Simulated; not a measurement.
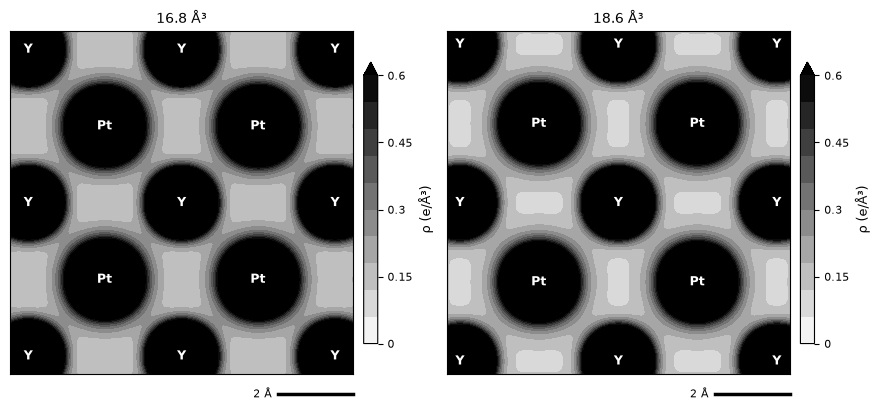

YPt$_{3}$. The valence pseudo-density of cells scaled evenly to different volumes (given per atom above each panel), on the (010) plane of each (indices in the axes of the cell below), at one length scale and on one colour scale.

Computed without spin polarisation.

The calculation used an electronic-structure code, DFT PBE, scalar-relativistic, plane waves, PAW.

The density is the valence pseudo-density of a PAW calculation; it isn't the true density close to the nuclei.

The largest cell:

```xyz
4
Lattice="4.2031 0.0000 0.0000 0.0000 4.2031 0.0000 0.0000 0.0000 4.2031" Properties=species:S:1:pos:R:3 pbc="T T T"
Y     0.0000    0.0000    0.0000
Pt    0.0000    2.1015    2.1015
Pt    2.1015    0.0000    2.1015
Pt    2.1015    2.1015    0.0000
```

| volume (Å³/atom) | Y–Pt contact in the plane (Å) | ρ at its midpoint (e/Å³) | pressure (GPa) | 
| --- | --- | --- | --- |
| 16.84 | 2.877 | 0.263 | 7.3 | 
| 17.51 | 2.915 | ? | ? | 
| 18.56 | 2.972 | 0.223 | −8.5 | 

What values belong in the row with question marks?

Answer. Over the known rows ln ρ falls by 1.74 per Å of Y–Pt distance (the line through the two), which gives 0.246 e/Å³ at 2.915 Å; the calculation gives 0.246 e/Å³. For the pressure, a straight line in volume between the neighbouring rows gives 1.1 GPa; the calculation gives 0.0, lower because pressure rises ever faster on compression.

Wall-clock times with 4 atoms in the input: PBE single point (2 runs), 18 to 19 s each; PBE cell relaxation, 96 s. They ran on one thread of Arm Neoverse N1. Launch command: `dft run input.yaml --threads 1 --pin off --max-ram 2560MiB --backend cpu --events-out ev --progress --plain --runs-dir out`. The times give a sense of scale, and aren't a controlled comparison. The hosts were shared, so the times are rough. The program was a development build.
